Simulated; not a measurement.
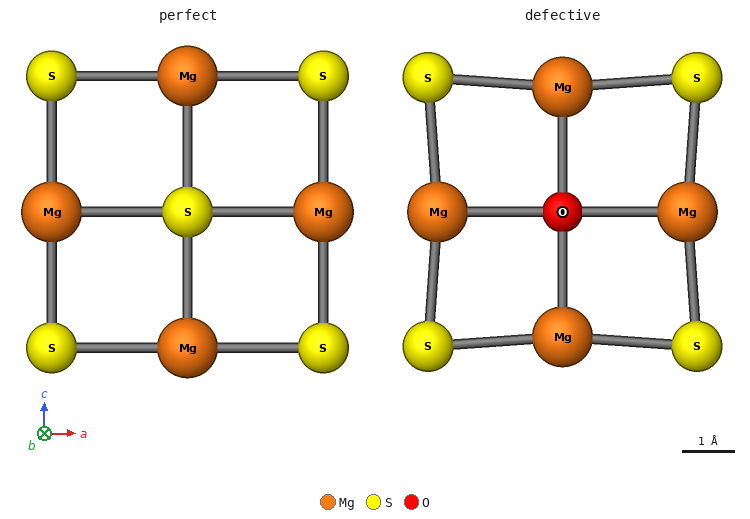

Left: perfect MgS. Right: the same region with one point defect, after relaxing the atoms in a supercell of 32 sites. Style: ball-and-stick. Shown: the atoms within 4.6 Å of one point, in a slice 4.2 Å thick across the line of sight, along the b axis.

All numbers below come from DFT PBE, scalar-relativistic, plane waves, PAW. (plane-wave cutoff 420 eV; k-point mesh 2 × 2 × 2; occupations gaussian; smearing width 0.01 eV; mesh shifted by (0.5, 0.5, 0.5); no spin polarisation) The cell is small and the k-mesh coarse, so the numbers are rough. The axes drawn are those of the host's conventional cell.

**Which defect is it?**

A sulfur atom is replaced by oxygen.

The charge state of the cell is 0.

**What does the relaxation do around it?**

In the host the S atom has 6 Mg at 2.61 Å; the O atom ends with 6 Mg at 2.40 Å. Of the host's atoms, a magnesium atom moves furthest from its site, by 0.21 Å. Relaxing the atoms from the host's sites lowers the energy by 0.64 eV. At a tolerance of 0.02 Å the relaxed supercell has space group Im-3m.

Wall times with 32 atoms in the input, where recorded: PBE single point, 6.3 s on 4 threads of Arm Neoverse V1; PBE relaxation, 8.1 s on 4 threads (processor not recorded). The times give a sense of scale, and aren't a controlled comparison. Some machines were shared with other jobs. The program was a development build.
